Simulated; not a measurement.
AlAs

The calculation's input:

```
crystal:
  lattice:
    - [0.0, 2.8304, 2.8304]
    - [2.8304, 0.0, 2.8304]
    - [2.8304, 2.8304, 0.0]
  atoms:
    - { symbol: As, position: [0.75, 0.75, 0.75] }
    - { symbol: Al, position: [0.0, 0.0, 0.0] }
hamiltonian:
  xc: pbe0
  pseudopotentials: { kind: paw }
kpoints:
  mp_grid: { grid: [4, 4, 4] }
  band_path:
    path:
      - [[0.0, 0.0, 0.0], [0.5, 0.0, 0.5], [0.5, 0.25, 0.75], [0.375, 0.375, 0.75], [0.0, 0.0, 0.0], [0.5, 0.5, 0.5], [0.625, 0.25, 0.625], [0.5, 0.25, 0.75], [0.5, 0.5, 0.5], [0.375, 0.375, 0.75]]
      - [[0.625, 0.25, 0.625], [0.5, 0.0, 0.5]]
    npoints: 4
scf:
  occupations: { method: fermi_dirac, width: 0.05 }
  n_extra_bands: 6
output:
  forces: true
  stress: true
  eigenvalues: true
  fatbands: false
  write_density: true
  write_potential: true
  elf: true
  volumetric_format: npy
```

Run with:

```sh
dft run input.yaml --threads 2 --pin off --max-ram 5632MiB --backend cpu --events-out ev --progress --plain --runs-dir out
```

Below, planes, directions and counts refer to the conventional cell (a = 5.66 Å, b = 5.66 Å, c = 5.66 Å, α = 90.00°, β = 90.00°, γ = 90.00°).

Space group F-43m.

Method: Kohn-Sham DFT of a periodic cell, PBE0, built-in PAW.

What will maps of the valence pseudo-density and electron localisation function show?

Al–As (2.45 Å): ρ is about 0.49 e/Å³ halfway; the ELF peaks at about 0.95 between the atoms, as expected for a shared electron pair.

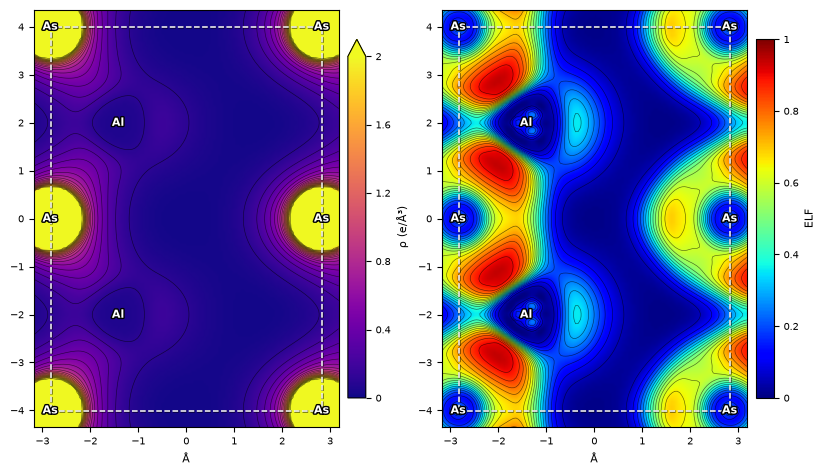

Computed valence pseudo-density and electron localisation function on the (101) plane of the conventional cell, in this order. 

In a PAW calculation such maps are meaningful between the atoms, not at the nuclei.

Time and hardware: the PBE0 band structure behind this (2 atoms in its input) needed 1.7 min of wall time on 2 threads of Intel Xeon Platinum 8259CL (Skylake/Cascade Lake), with a peak memory of 0.7 GiB. The host was shared, so the time is rough. The program was a development build.
